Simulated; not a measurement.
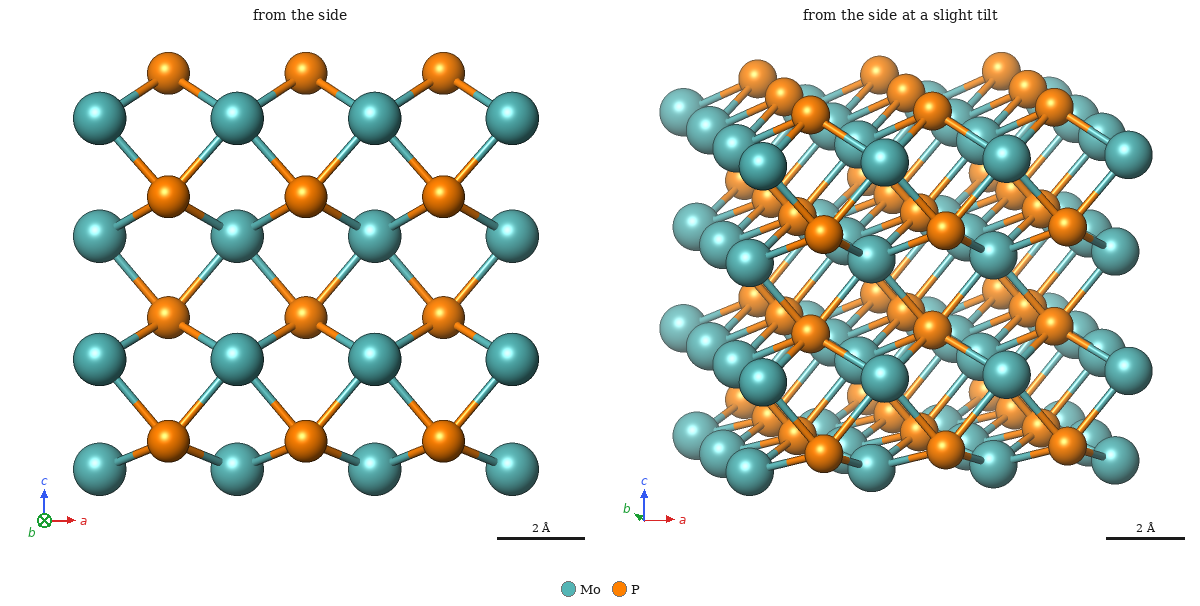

A ball-and-stick picture of a periodic slab, seen from the side and from the side at a slight tilt. The surface normal points up in side views; the vacuum is left out. 3×3 cells are drawn in the plane, with atoms at the edges repeated.

The cell holds 4 Mo, 4 P. The slab was cut from bulk MoP (P-6m2).

> Give the termination of both faces.

The top face ends in P, the bottom face in Mo. The faces differ, so the slab can carry a dipole.

> Give the thickness from the bottom atom to the top atom.

About 9 Å from the lowest to the highest atom.

> Give the sequence of planes from the top.

Eight planes: P / Mo / P / Mo / P / Mo / P / Mo.

> Name the surface by its Miller indices.

(1 0 0).

Results below were computed with DFT PBE, scalar-relativistic, plane waves, PAW; the settings were 420 eV cutoff, an 11×11×1 grid in reciprocal space, Gaussian smearing of 0.1 eV, no spin polarisation.

> How large is the work function at the top and at the bottom?

5.27 eV at the top and 4.34 eV at the bottom.

Provenance: a structure based on an entry of the Crystallography Open Database, from which, or from its relaxed cell, a slab was cut. The atoms were relaxed in a fixed cell with DFT PBE, scalar-relativistic, plane waves, PAW.

Time and hardware: the PBE relaxation behind this (8 atoms in its input) took 3.2 min (wall time) on one thread of Intel Xeon Platinum 8488C (Sapphire Rapids), with a peak memory of 0.65 GiB. Launch command: `dft run input.yaml --threads 1 --pin off --max-ram 2560MiB --backend cpu --events-out ev --progress --plain --runs-dir out`. The host was shared, so the time is rough. The program was a development build.
